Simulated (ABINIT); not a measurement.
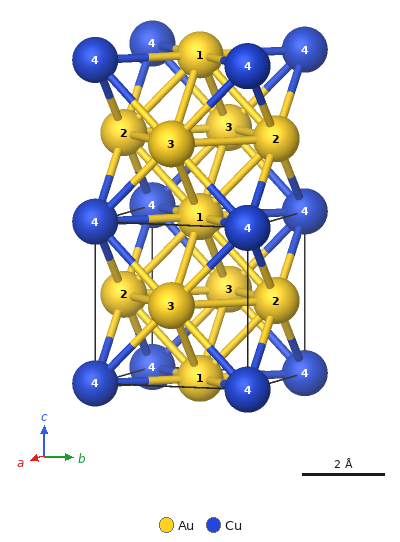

*The structure (ball-and-stick view of the cell of the calculation, repeated 1 × 1 × 2, seen slightly off an axis; atoms are numbered from 1 in the order of the input). An atom can appear more than once, as a periodic image.*

## Phonons q calculation of CuAu3 (part 1 of 3)

- system: CuAu3 (Pm-3m, 4 atoms in the cell)
- method: Kohn-Sham DFT of a periodic cell, PBEsol, unnamed-code PAW PBE default generated set, frozen core, no spin polarisation (ABINIT 10.8.3)

The structure derives from an entry of the Crystallography Open Database.

What the program printed
```
.Version 10.8.3 of ABINIT
 DATASET    1 : space group Pm -3 m (#221); Bravais cP (primitive cubic)
================================================================================
 Values of the parameters that define the memory need for DATASET  1.
     intxc =       0    ionmov =       0      iscf =      17    lmnmax =      31
     lnmax =       9     mgfft =      27  mpssoang =       4    mqgrid =    3001
     natom =       4  nloc_mem =       2    nspden =       1   nspinor =       1
    nsppol =       1      nsym =      48    n1xccc =       1    ntypat =       2
    occopt =       3   xclevel =       2
       mpw =        1081          nfft =       19683          nkpt =          20
Pmy_natom=         1
 PAW method is used; the additional fine FFT grid is defined by:
   mgfftf=        36    nfftf =     46656
================================================================================
================================================================================

 DATASET    2 : space group Pm -3 m (#221); Bravais cP (primitive cubic)
================================================================================
 Values of the parameters that define the memory need for DATASET  2 (RF).
     intxc =       0      iscf =       7    lmnmax =      31     lnmax =       9
     mgfft =      30  mpssoang =       4    mqgrid =    3001     natom =       4
  nloc_mem =       2    nspden =       1   nspinor =       1    nsppol =       1
      nsym =      48    n1xccc =       1    ntypat =       2    occopt =       3
   xclevel =       2
      nfft =       27000          nkpt =         216
Pmy_natom=         1
================================================================================
================================================================================

--------------------------------------------------------------------------------
------------- Echo of variables that govern the present computation ------------
--------------------------------------------------------------------------------
 -outvars: echo values of preprocessed input variables --------
            acell      7.5211099760E+00  7.5211099760E+00  7.5211099760E+00 Bohr
              amu      1.96966540E+02  6.35460000E+01
             ecut      1.40000000E+01 Hartree
           getwfk1          0
           getwfk2          1
             iscf1         17
             iscf2          7
                       outvar_i_n : Printing only first  50 k-points.
              ixc     -116133
           jdtset        1    2
                       outvar_i_n : Printing only first  50 k-points.
           kptopt1          1
           kptopt2          3
         kptrlatt        6    0    0      0    6    0      0    0    6
          kptrlen      4.51266599E+01
            natom           4
            nband1         50
            nband2         50
           nbdbuf1          4
           nbdbuf2          2
           ndtset           2
            ngfft1         27      27      27
            ngfft2         30      30      30
          ngfftdg1         36      36      36
          ngfftdg2         40      40      40
             nkpt1         20
             nkpt2        216
            nline1          6
            nline2          4
             nqpt1          0
             nqpt2          1
            nstep          80
             nsym          48
           ntypat           2
                       prtocc : prtvol=0, do not print more k-points.
           occopt           3
        optdriver1          0
        optdriver2          1
        pawecutdg      2.80000000E+01 Hartree
         pawxcdev           0
           prtden           0
        prtebands           0
           prteig           0
            prtwf1          1
            prtwf2          0
              qpt1     0.00000000E+00  0.00000000E+00  0.00000000E+00
              qpt2     5.00000000E-01  5.00000000E-01  0.00000000E+00
           rfphon1          0
           rfphon2          1
          spgroup         221
           tolvrs1     1.00000000E-11
           tolvrs2     1.00000000E-08
           tolwfr1     1.00000000E-14
           tolwfr2     0.00000000E+00
           tsmear      4.99791000E-03 Hartree
            typat      1  1  1  2
           useylm           1
                       outvars : Printing only first  50 k-points.
           xangst      1.9899999986E+00  1.9899999986E+00  0.0000000000E+00
                       1.9899999986E+00  0.0000000000E+00  1.9899999986E+00
                       0.0000000000E+00  1.9899999986E+00  1.9899999986E+00
                       0.0000000000E+00  0.0000000000E+00  0.0000000000E+00
            xcart      3.7605549880E+00  3.7605549880E+00  0.0000000000E+00
                       3.7605549880E+00  0.0000000000E+00  3.7605549880E+00
                       0.0000000000E+00  3.7605549880E+00  3.7605549880E+00
                       0.0000000000E+00  0.0000000000E+00  0.0000000000E+00
             xred      5.0000000000E-01  5.0000000000E-01  0.0000000000E+00
                       5.0000000000E-01  0.0000000000E+00  5.0000000000E-01
                       0.0000000000E+00  5.0000000000E-01  5.0000000000E-01
                       0.0000000000E+00  0.0000000000E+00  0.0000000000E+00
            znucl       79.00000   29.00000

================================================================================

 chkinp: Checking input parameters for consistency, jdtset=   1.

 chkinp: Checking input parameters for consistency, jdtset=   2.

================================================================================
== DATASET  1 ==================================================================

--- !DatasetInfo
iteration_state: {dtset: 1, }
dimensions: {natom: 4, nkpt: 20, mband: 50, nsppol: 1, nspinor: 1, nspden: 1, mpw: 1081, }
cutoff_energies: {ecut:  14.0, pawecutdg:  28.0, }
electrons: {nelect:   7.60000000E+01, charge:   0.00000000E+00, occopt:   3.00000000E+00, tsmear:   4.99791000E-03, }
meta: {optdriver: 0, ionmov: 0, optcell: 0, iscf: 17, paral_kgb: 0, }
...

 Real(R)+Recip(G) space primitive vectors, cartesian coordinates (Bohr,Bohr^-1):
 R(1)=  7.5211100  0.0000000  0.0000000  G(1)=  0.1329591  0.0000000  0.0000000
 R(2)=  0.0000000  7.5211100  0.0000000  G(2)=  0.0000000  0.1329591  0.0000000
 R(3)=  0.0000000  0.0000000  7.5211100  G(3)=  0.0000000  0.0000000  0.1329591
 Unit cell volume ucvol=  4.2544734E+02 bohr^3
 Angles (23,13,12)=  9.00000000E+01  9.00000000E+01  9.00000000E+01 degrees

 Coarse grid specifications (used for wave-functions):

 getcut: wavevector=  0.0000  0.0000  0.0000  ngfft=  27  27  27
         ecut(hartree)=     14.000   => boxcut(ratio)=   2.05240

 Fine grid specifications (used for densities):

 getcut: wavevector=  0.0000  0.0000  0.0000  ngfft=  36  36  36
         ecut(hartree)=     28.000   => boxcut(ratio)=   2.00945

--- Pseudopotential description ------------------------------------------------
- pspini: atom type   1  psp file is ./Au.GGA_PBE-dft.xml
 Pseudopotential format is: paw10
 basis_size (lnmax)=  8 (lmn_size= 26), orbitals=   0   0   0   1   1   2   2   3
 Spheres core radius: rc_sph= 2.63805767
 Shapefunction is NUMERIC type: directly read from atomic data file
 Radius for shape functions =  2.63805767
 Compensation charge density is not taken into account in XC energy/potential

- pspini: atom type   2  psp file is ./Cu.GGA_PBE-dft.xml
 Pseudopotential format is: paw10
 basis_size (lnmax)=  9 (lmn_size= 31), orbitals=   0   0   0   1   1   2   2   2   3
 Spheres core radius: rc_sph= 2.63805767
 Shapefunction is NUMERIC type: directly read from atomic data file
 Radius for shape functions =  2.63805767
 Compensation charge density is not taken into account in XC energy/potential

   1.32843327E+04                                ecore*ucvol(ha*bohr**3)
--------------------------------------------------------------------------------

================================================================================

--- !BeginCycle
iteration_state: {dtset: 1, }
solver: {iscf: 17, nstep: 80, nline: 6, wfoptalg: 10, }
tolerances: {tolwfr: 1.00E-14, tolvrs: 1.00E-11, }
...

     iter   Etot(hartree)      deltaE(h)  residm     nres2
 ETOT  1  -606.69162200434    -6.067E+02 7.343E+00 2.491E+01
 ETOT  2  -611.25210506879    -4.560E+00 3.113E-03 2.279E+01
 ETOT  3  -611.17936555805     7.274E-02 2.417E-02 7.838E+00
 ETOT  4  -611.16529549955     1.407E-02 3.186E-03 9.608E-01
 ETOT  5  -611.16366854635     1.627E-03 1.457E-04 1.703E-01
 ETOT  6  -611.16330804752     3.605E-04 8.660E-05 9.036E-04
 ETOT  7  -611.16331936969    -1.132E-05 5.404E-07 8.122E-04
 ETOT  8  -611.16331775713     1.613E-06 2.903E-06 1.528E-03
 ETOT  9  -611.16331443142     3.326E-06 1.167E-06 9.876E-06
 ETOT 10  -611.16331450109    -6.967E-08 2.559E-08 1.146E-05
 ETOT 11  -611.16331451028    -9.189E-09 1.731E-10 9.629E-06
 ETOT 12  -611.16331448669     2.359E-08 7.783E-09 7.323E-08
 ETOT 13  -611.16331448733    -6.303E-10 9.086E-11 4.976E-08
 ETOT 14  -611.16331448725     7.390E-11 1.758E-11 3.879E-09
 ETOT 15  -611.16331448724     1.148E-11 8.598E-12 5.147E-10
 ETOT 16  -611.16331448723     7.390E-12 6.908E-14 1.156E-10
 ETOT 17  -611.16331448724    -1.000E-11 3.282E-13 1.236E-10
 ETOT 18  -611.16331448724    -5.684E-13 3.140E-14 1.973E-11
 ETOT 19  -611.16331448724     2.728E-12 9.994E-15 4.103E-12

 At SCF step   19  max residual=  9.99E-15 < tolwfr=  1.00E-14 AND nres2   =  4.10E-12 < tolvrs=  1.00E-11 =>converged.

 Cartesian components of stress tensor (hartree/bohr^3)
  sigma(1 1)=  1.93341204E-05  sigma(3 2)=  0.00000000E+00
  sigma(2 2)=  1.93341204E-05  sigma(3 1)=  0.00000000E+00
  sigma(3 3)=  1.93341204E-05  sigma(2 1)=  0.00000000E+00

--- !ResultsGS
iteration_state: {dtset: 1, }
comment   : Summary of ground state results
lattice_vectors:
- [  7.5211100,   0.0000000,   0.0000000, ]
- [  0.0000000,   7.5211100,   0.0000000, ]
- [  0.0000000,   0.0000000,   7.5211100, ]
lattice_lengths: [   7.52111,    7.52111,    7.52111, ]
lattice_angles: [ 90.000,  90.000,  90.000, ] # degrees, (23, 13, 12)
lattice_volume:   4.2544734E+02
convergence: {deltae:  2.728E-12, res2:  4.103E-12, residm:  9.994E-15, diffor: null, }
etotal    :  -6.11163314E+02
entropy   :   0.00000000E+00
fermie    :   3.17943239E-01
cartesian_stress_tensor: # hartree/bohr^3
- [  1.93341204E-05,   0.00000000E+00,   0.00000000E+00, ]
- [  0.00000000E+00,   1.93341204E-05,   0.00000000E+00, ]
- [  0.00000000E+00,   0.00000000E+00,   1.93341204E-05, ]
pressure_GPa:  -5.6883E-01
xred      :
- [  5.0000E-01,   5.0000E-01,   0.0000E+00, Au]
- [  5.0000E-01,   0.0000E+00,   5.0000E-01, Au]
- [  0.0000E+00,   5.0000E-01,   5.0000E-01, Au]
- [  0.0000E+00,   0.0000E+00,   0.0000E+00, Cu]
cartesian_forces: # hartree/bohr
- [ -0.00000000E+00,  -0.00000000E+00,  -0.00000000E+00, ]
- [ -0.00000000E+00,  -0.00000000E+00,  -0.00000000E+00, ]
- [ -0.00000000E+00,  -0.00000000E+00,  -0.00000000E+00, ]
- [ -0.00000000E+00,  -0.00000000E+00,  -0.00000000E+00, ]
force_length_stats: {min:   0.00000000E+00, max:   0.00000000E+00, mean:   0.00000000E+00, }
...

 Integrated electronic density in atomic spheres:
 ------------------------------------------------
 Atom  Sphere_radius  Integrated_density
    1        2.63806         17.92474637
    2        2.63806         17.92474637
    3        2.63806         17.92474637
    4        2.63806         18.66620276

================================================================================

 ----iterations are completed or convergence reached----

 Mean square residual over all n,k,spin=   43.704E-16; max=  99.944E-16
 reduced coordinates (array xred) for    4 atoms
       0.500000000000      0.500000000000      0.000000000000
       0.500000000000      0.000000000000      0.500000000000
       0.000000000000      0.500000000000      0.500000000000
       0.000000000000      0.000000000000      0.000000000000
 rms dE/dt=  0.0000E+00; max dE/dt=  0.0000E+00; dE/dt below (all hartree)
    1       0.000000000000      0.000000000000      0.000000000000
    2       0.000000000000      0.000000000000      0.000000000000
    3       0.000000000000      0.000000000000      0.000000000000
    4       0.000000000000      0.000000000000      0.000000000000

 cartesian coordinates (angstrom) at end:
    1      1.98999999864717     1.98999999864717     0.00000000000000
    2      1.98999999864717     0.00000000000000     1.98999999864717
    3      0.00000000000000     1.98999999864717     1.98999999864717
    4      0.00000000000000     0.00000000000000     0.00000000000000

 cartesian forces (hartree/bohr) at end:
    1     -0.00000000000000    -0.00000000000000    -0.00000000000000
    2     -0.00000000000000    -0.00000000000000    -0.00000000000000
    3     -0.00000000000000    -0.00000000000000    -0.00000000000000
    4     -0.00000000000000    -0.00000000000000    -0.00000000000000
 frms,max,avg= 0.0000000E+00 0.0000000E+00   0.000E+00  0.000E+00  0.000E+00 h/b

 cartesian forces (eV/Angstrom) at end:
    1     -0.00000000000000    -0.00000000000000    -0.00000000000000
    2     -0.00000000000000    -0.00000000000000    -0.00000000000000
    3     -0.00000000000000    -0.00000000000000    -0.00000000000000
    4     -0.00000000000000    -0.00000000000000    -0.00000000000000
 frms,max,avg= 0.0000000E+00 0.0000000E+00   0.000E+00  0.000E+00  0.000E+00 e/A
 length scales=  7.521109976000  7.521109976000  7.521109976000 bohr
              =  3.979999997294  3.979999997294  3.979999997294 angstroms
 Fermi (or HOMO) energy (hartree) =   0.31794   Average Vxc (hartree)=  -0.47490
 Eigenvalues (hartree) for nkpt=  20  k points:
 kpt#   1, nband= 50, wtk=  0.00463, kpt=  0.0000  0.0000  0.0000 (reduced coord)
  -3.78890   -3.56863   -3.56798   -3.56798   -2.22863   -2.22863   -2.22863   -1.78643
  -1.78643   -1.78643   -1.78128   -1.78128   -1.78128   -1.77904   -1.77904   -1.77904
  -0.05100    0.04014    0.07090    0.07090    0.07090    0.07509    0.07509    0.16493
   0.16493    0.16493    0.21179    0.21179    0.24724    0.25628    0.25628    0.26095
   0.26095    0.26095    0.26382    0.26382    0.26382    0.35159    0.35159    0.35159
   0.53571    0.53571    0.56527    0.67363    0.67363    0.67363    0.72565    0.72565
   0.72565    0.88961
      occupation numbers for kpt#   1
   2.00000    2.00000    2.00000    2.00000    2.00000    2.00000    2.00000    2.00000
   2.00000    2.00000    2.00000    2.00000    2.00000    2.00000    2.00000    2.00000
   2.00000    2.00000    2.00000    2.00000    2.00000    2.00000    2.00000    2.00000
   2.00000    2.00000    2.00000    2.00000    2.00000    1.99999    1.99999    1.99998
   1.99998    1.99998    1.99996    1.99996    1.99996    0.00238    0.00238    0.00238
   0.00000    0.00000    0.00000    0.00000    0.00000    0.00000    0.00000    0.00000
   0.00000    0.00000
 prteigrs : prtvol=0 or 1, do not print more k-points.

--- !EnergyTerms
iteration_state     : {dtset: 1, }
comment             : Components of total free energy in Hartree
kinetic             :  7.76804083118700E+01
hartree             :  1.48964805697874E+02
xc                  : -2.82459514476041E+01
Ewald energy        : -4.40130569566635E+02
psp_core            :  3.12243873561938E+01
local_psp           : -3.73665019306749E+02
PAW spherical_terms : -2.69885516982300E+01
internal            : -6.11160490653280E+02
'-kT*entropy'       : -2.82477841083905E-03
total_energy        : -6.11163315431691E+02
total_energy_eV     : -1.66306010355861E+04
...

--- !EnergyTermsDC
iteration_state     : {dtset: 1, }
comment             : '"Double-counting" decomposition of free energy'
band_energy         : -6.69688076259035E+01
Ewald energy        : -4.40130569566635E+02
psp_core            :  3.12243873561938E+01
xc_dc               : -1.42702329580846E+02
PAW spherical_terms :  7.41682970836111E+00
internal            : -6.11160489708829E+02
'-kT*entropy'       : -2.82477841083905E-03
total_energy_dc     : -6.11163314487240E+02
total_energy_dc_eV  : -1.66306010098862E+04
...

--- !EnergyTermsWithPAWCore
iteration_state     : {dtset: 1, }
comment             : 'Components of total free energy, including PAW core contributions'
Total energy        : -5.23855888081384E+04
Total energy DC     : -5.23855888071939E+04
Total energy (eV)   : -1.42548449078139E+06
Total energy DC (eV): -1.42548449075569E+06
...

 Cartesian components of stress tensor (hartree/bohr^3)
  sigma(1 1)=  1.93341204E-05  sigma(3 2)=  0.00000000E+00
  sigma(2 2)=  1.93341204E-05  sigma(3 1)=  0.00000000E+00
  sigma(3 3)=  1.93341204E-05  sigma(2 1)=  0.00000000E+00

-Cartesian components of stress tensor (GPa)         [Pressure= -5.6883E-01 GPa]
- sigma(1 1)=  5.68829460E-01  sigma(3 2)=  0.00000000E+00
- sigma(2 2)=  5.68829460E-01  sigma(3 1)=  0.00000000E+00
- sigma(3 3)=  5.68829460E-01  sigma(2 1)=  0.00000000E+00

================================================================================
== DATASET  2 ==================================================================

--- !DatasetInfo
iteration_state: {dtset: 2, }
dimensions: {natom: 4, nkpt: 216, mband: 50, nsppol: 1, nspinor: 1, nspden: 1, mpw: 1081, }
cutoff_energies: {ecut:  14.0, pawecutdg:  28.0, }
electrons: {nelect:   7.60000000E+01, charge:   0.00000000E+00, occopt:   3.00000000E+00, tsmear:   4.99791000E-03, }
meta: {optdriver: 1, rfphon: 1, }
...

 mkfilename : getwfk/=0, take file _WFK from output of DATASET   1.

 Real(R)+Recip(G) space primitive vectors, cartesian coordinates (Bohr,Bohr^-1):
 R(1)=  7.5211100  0.0000000  0.0000000  G(1)=  0.1329591  0.0000000  0.0000000
 R(2)=  0.0000000  7.5211100  0.0000000  G(2)=  0.0000000  0.1329591  0.0000000
 R(3)=  0.0000000  0.0000000  7.5211100  G(3)=  0.0000000  0.0000000  0.1329591
 Unit cell volume ucvol=  4.2544734E+02 bohr^3
 Angles (23,13,12)=  9.00000000E+01  9.00000000E+01  9.00000000E+01 degrees
 setup1 : take into account q-point for computing boxcut.

 Coarse grid specifications (used for wave-functions):

 getcut: wavevector=  0.5000  0.5000  0.0000  ngfft=  30  30  30
         ecut(hartree)=     14.000   => boxcut(ratio)=   2.29058

 getcut : COMMENT -
  Note that boxcut > 2.2 ; recall that boxcut=Gcut(box)/Gcut(sphere) = 2
  is sufficient for exact treatment of convolution.
  Such a large boxcut is a waste : you could raise ecut
  e.g. ecut=   18.363606 Hartrees makes boxcut=2
```

The ABINIT run behind this took 31 min of wall time on 4 MPI ranks of Arm Neoverse V2. The command was `mpirun --bind-to none -np 4 abinit run.abi > log 2>&1`. The host was shared with other jobs, which can slow a run.
